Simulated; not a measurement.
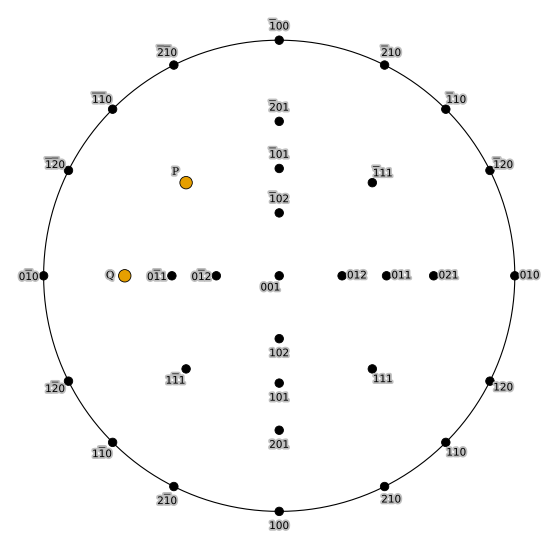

Crystal: TiRh, coordinates from a relaxation at a target pressure of 30 GPa with DFT PBE, scalar-relativistic, plane waves, PAW. Stereographic projection of plane normals (upper hemisphere) centred on (0 0 1). Geometry calculated from the standardised cell; symmetry tolerance 0.002 Å.

a = 2.848 Å, b = 2.848 Å, c = 3.274 Å, α = 90.00°, β = 90.00°, γ = 90.00°.

**Index the poles marked P, Q.**

P is (−1 −1 1), 58.4° from the centre; Q is (0 −2 1), 66.5° from the centre.

**What is the angle between the normals of (0 −1 2) and (1 −2 0), and what are their d_hkl = 1/|g|?**

63.5°; d = 1.419 Å and 1.274 Å.

Timing: the run behind this (2 atoms in its input) took 29 s (wall time) on one thread (processor not recorded). The program was a development build.
